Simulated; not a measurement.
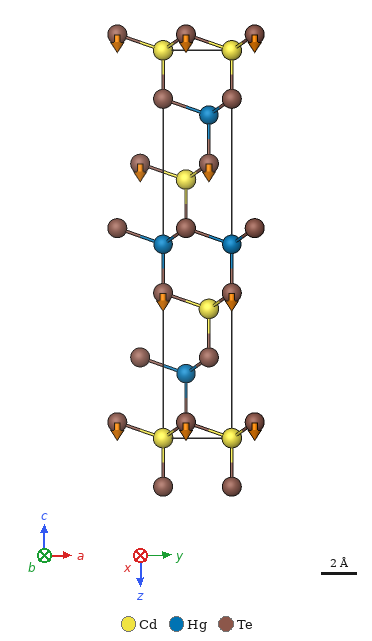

Energy scan for solid CdHgTe2 (R3m), in which Te4 (one in each cell of 4 atoms) is moved along Cartesian [0 0 1], all else fixed. The picture shows the reference cell. The orange arrows give the direction of positive displacement. Style: ball-and-stick. Shown: the conventional cell (3 times the calculation's cell), along the b axis. Lengths and directions refer to the drawn axes.

Level of theory: DFT PBEsol, scalar-relativistic, plane waves, PAW. Settings: plane-wave cutoff 420 eV; k-point mesh 12 × 12 × 12; occupations gaussian; smearing width 0.15 eV; no spin polarisation. Energies (free energies at the smearing named) are counted from the relaxed crystal.

```xyz
4
Lattice="2.2995 1.3276 7.4950 -2.2995 1.3276 7.4950 0.0000 -2.6552 7.4950" Properties=species:S:1:pos:R:3 pbc="T T T"
Cd    0.0000    0.0000   22.4792
Hg    0.0000    0.0000   11.2416
Te    0.0000    0.0000    2.8080
Te    0.0000    0.0000   14.0625
```

### Give the energy at each point (the displacement: −0.20, −0.10, 0.00, 0.05, 0.15, 0.20 Å).

```csv
displacement (Å),energy change (meV/cell)
−0.20,145.9
−0.10,32.7
0.00,0.0
0.05,7.0
0.15,56.9
0.20,96.3
```

Of the computed points the lowest is at the displacement 0.00 Å, 0.0 meV/cell. The end points stand at 145.9 meV/cell (−0.20 Å) and 96.3 meV/cell (0.20 Å). A fit over the points gives a curvature at zero of about 6 eV/Å². The well is lopsided: at ±0.20 Å the energy is 1.5 times higher on the negative side. At the highest point the shortest interatomic distance is 2.62 Å, against 2.81 Å in the reference. The distortion keeps the space group R3m.

Cost: 6 of the runs behind this (PBEsol single point; inputs of 4 atoms) took 24 to 26 s of wall time each (median 25 s), on one thread of AMD EPYC 9R45 (Zen 5). Launch command: `dft run input.yaml --threads 1 --pin off --max-ram 2560MiB --backend cpu --events-out ev --progress --plain --runs-dir out`. The hosts were shared with other jobs. The program was a development build.
